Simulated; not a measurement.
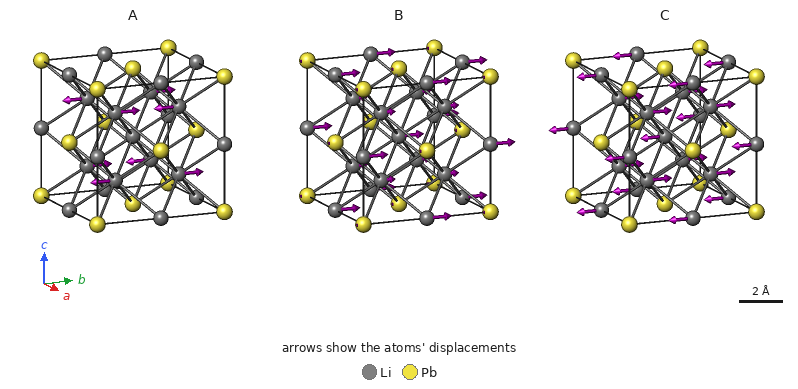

Modes of solid Li3Pb at 0.98 times its rest volume, space group Fm-3m (No. 225), at the zone centre (one member of each degenerate set). The purple arrows give the relative displacements of the atoms. The picture is a ball-and-stick view of the conventional cell (4 times the calculation's cell), seen slightly off an axis. Lengths and directions refer to the drawn axes.

Level of theory: DFT PBEsol, scalar-relativistic, plane waves, PAW.

The frequencies depend somewhat on the k-mesh and the smearing.

Q: Which are infrared-active and which Raman-active?

A: A is T₂g, Raman-active by symmetry (310 cm⁻¹). B is T₁u, infrared-active by symmetry (205 cm⁻¹). C is T₁u, infrared-active by symmetry (349 cm⁻¹). The crystal has a centre of inversion, so no mode is both. In a metal the free carriers screen the infrared response.

The PBEsol phonon run behind this took 59 s (wall time) on one thread of Arm Neoverse V2, with a peak memory of 0.86 GiB. The host was shared, and the program was a development build.
